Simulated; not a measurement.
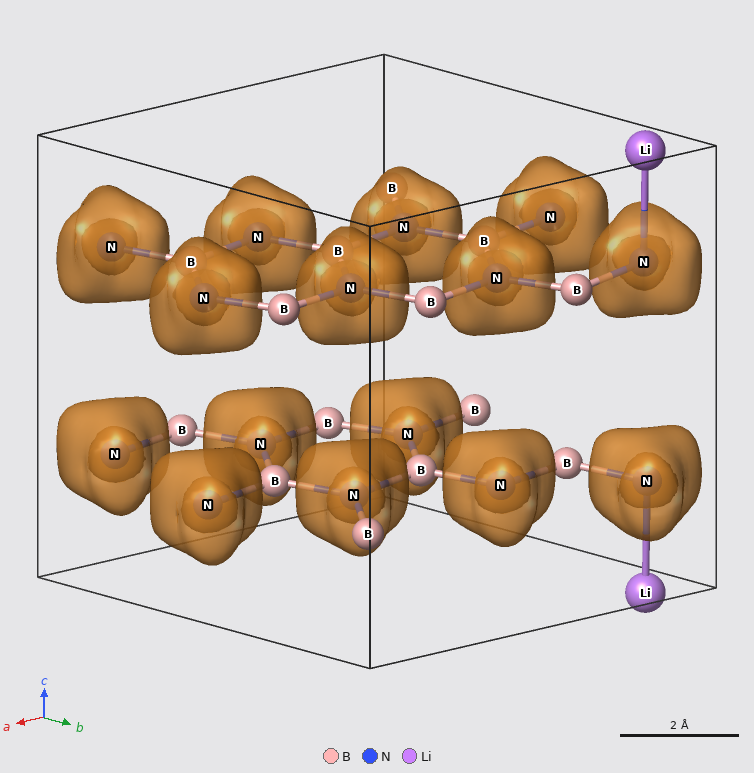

The picture shows: LiB$_{14}$N$_{14}$ (cell with a defect). Isosurface of the electron localisation function at 0.7 (orange), seen at an oblique angle. Only the valence region is drawn (cores and ρ < 0.01 e/Å³ removed). Sticks mark near contacts.

The program warned that a starting moment wasn't kept; spin-polarised, but the moments vanished.

Computed with DFT PBE, scalar-relativistic, plane waves, PAW.

Core electrons are frozen (PAW), and the valence fields are smoothed inside the atomic spheres.

```
B N Li
1.0
     1.25609   -6.52684    0.00000
    -6.28045    2.17561    0.00000
     0.00000    0.00000   -8.34316
B N Li
14 14 1
Direct
  0.52352 0.40630 0.73403
  0.23807 0.54881 0.73399
  0.95073 0.68960 0.73943
  0.38266 0.97810 0.73967
  0.09425 0.12165 0.73937
  0.80917 0.26310 0.73277
  0.66599 0.83425 0.73411
  0.75262 0.45495 0.26683
  0.46698 0.59815 0.26808
  0.18190 0.73960 0.26146
  0.61015 0.02699 0.26673
  0.32540 0.17164 0.26141
  0.03807 0.31246 0.26685
  0.89348 0.88316 0.26115
  0.70494 0.64535 0.26492
  0.41982 0.78891 0.26512
  0.13368 0.93148 0.25204
  0.56244 0.21732 0.26592
  0.27620 0.36025 0.26516
  0.99061 0.50263 0.26602
  0.84779 0.07445 0.26580
  0.57122 0.21591 0.73591
  0.28553 0.35863 0.73486
  0.99994 0.50101 0.73568
  0.42835 0.78681 0.73501
  0.14246 0.92977 0.74874
  0.85633 0.07235 0.73572
  0.71370 0.64393 0.73495
  0.13830 0.93079 0.00038
```

Describe the localisation domains.

Answer. The ELF exceeds this value in 14 regions on N in which the atom's valence shell and bonds are merged, counted in one cell of 29 atoms. Any copies at cell faces, edges or corners count once. Along the contacts the grid gives the following. B–N (1.45 Å): the ELF peaks at about 0.90 between the atoms; a polar covalent bond. Li–N (2.10 Å): the ELF peaks at about 0.80 in the valence shell of N, 0.8 Å from its nucleus, and falls to about 0 next to Li (a largely ionic contact).

Time and hardware: a run of the PBE relaxation behind this (29 atoms in its input) took 2.1 min of wall time on 4 threads of AMD EPYC 9R14 (Zen 4), with a peak memory of 1.2 GiB. Command: `dft run input.yaml --threads 4 --pin off --max-ram 8192MiB --backend cpu --events-out ev --progress --plain --runs-dir out`. The host was shared with other jobs. The program was a development build.
